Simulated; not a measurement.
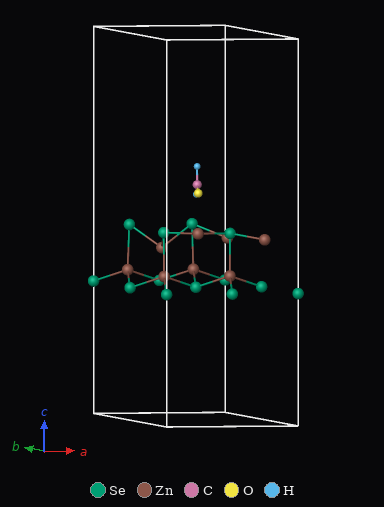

Drawn in the ball-and-stick manner and seen from the side at a slight tilt. The simulation cell is drawn as a box. Finite groups of bonded atoms are drawn whole.

Zn8H2CSe8O, a = 8.00 Å, b = 8.00 Å, c = 23.66 Å, α = 90.00°, β = 90.00°, γ = 120.00°.

Run with an electronic-structure code, DFT PBE+D3(BJ), scalar-relativistic, plane waves, PAW and these settings: E_cut = 420 eV, a 2×2×1 grid in reciprocal space, Gaussian smearing of 0.05 eV, no spin polarisation.

### What is the band gap, if any?

A semiconductor at this level, with a gap of 1.03 eV on the k-mesh (the true edges may lie between mesh points, so the gap can be somewhat smaller).

The initial geometry was a structure as deposited in the Crystallography Open Database, from which, or from its relaxed cell, a slab was cut and an adsorbate added. Earlier steps of the study, as a rule a relaxation of our own, may have changed the cell and positions, so they can lie some per cent off the listed ones. It was run through an electronic-structure code as a DFT input.

Timing: the PBE+D3(BJ) single point behind this (20 atoms in its input) took 9.2 s of wall time on 4 threads of Intel Xeon 6975P-C (Granite Rapids), with a peak memory of 3.6 GiB. The host was shared, so the time is rough. The program was a development build.
